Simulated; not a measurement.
Consider MoSe2 (slab).

Input

```
crystal:
  lattice:
    - [6.5653716393, 0.0, 0.0]
    - [-3.2826858196, 5.6857786249, 0.0]
    - [0.0, 0.0, 23.4293934548]
  atoms:
    - { symbol: Se, position: [0.6666666667, 0.3333333333, 0.3414514343] }
    - { symbol: Se, position: [0.6666666667, 0.8333333333, 0.3414514343] }
    - { symbol: Se, position: [0.1666666667, 0.3333333333, 0.3414514343] }
    - { symbol: Se, position: [0.1666666667, 0.8333333333, 0.3414514343] }
    - { symbol: Mo, position: [0.4996446796, 0.5001013472, 0.4128167803] }
    - { symbol: Mo, position: [0.4996866961, -0.000506774, 0.4129618209] }
    - { symbol: Mo, position: [0.000742954, 0.5005723084, 0.4129756904] }
    - { symbol: Mo, position: [-2.3186e-06, -8.31849e-05, 0.4129993603] }
    - { symbol: Se, position: [0.6667557612, 0.3337888883, 0.48392678] }
    - { symbol: Se, position: [0.6663645011, 0.8327480156, 0.4844442825] }
    - { symbol: Se, position: [0.1668314114, 0.3332772766, 0.4845499682] }
    - { symbol: Se, position: [0.1669660345, 0.8337455514, 0.4846473342] }
basis:
  ecutwfc: 420
kpoints:
  mp_grid: { grid: [3, 3, 1] }
hamiltonian:
  xc: pbe
  dispersion: d3bj
scf:
  occupations: { method: gaussian, width: 0.05 }
output:
  forces: true
  eigenvalues: true
  write_density: true
  volumetric_format: npy
efield:
  axis: 3
  dipole_correction: true
  ramp_width: 0.04
```

Run with:

```sh
dft run input.yaml --threads 4 --pin off --max-ram 10240MiB --backend cpu --events-out ev --progress --plain --runs-dir out
```

Computed without spin polarisation.

Method: DFT PBE+D3(BJ), scalar-relativistic, plane waves, PAW.

Predict the valence pseudo-density between the atoms.

Mo–Se (2.53 Å): ρ is about 0.53 e/Å³ halfway.

Does the calculation make it a metal, or give it a gap?

It is gapped, with a Kohn–Sham gap of 1.5 eV on the k-point mesh (the band edges may lie off the mesh, which would make the gap smaller).

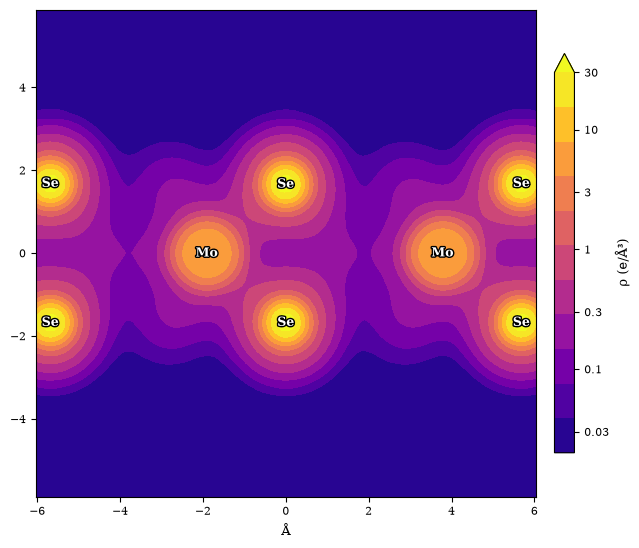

Computed valence pseudo-density on the (110) plane of the calculation cell, a cut from vacuum to vacuum. 

Run time: the PBE+D3(BJ) single point behind this (12 atoms in its input) took 11 s on 4 threads of Intel Xeon 6975P-C (Granite Rapids), with a peak memory of 2.1 GiB. The host was shared with other jobs. The program was a development build.
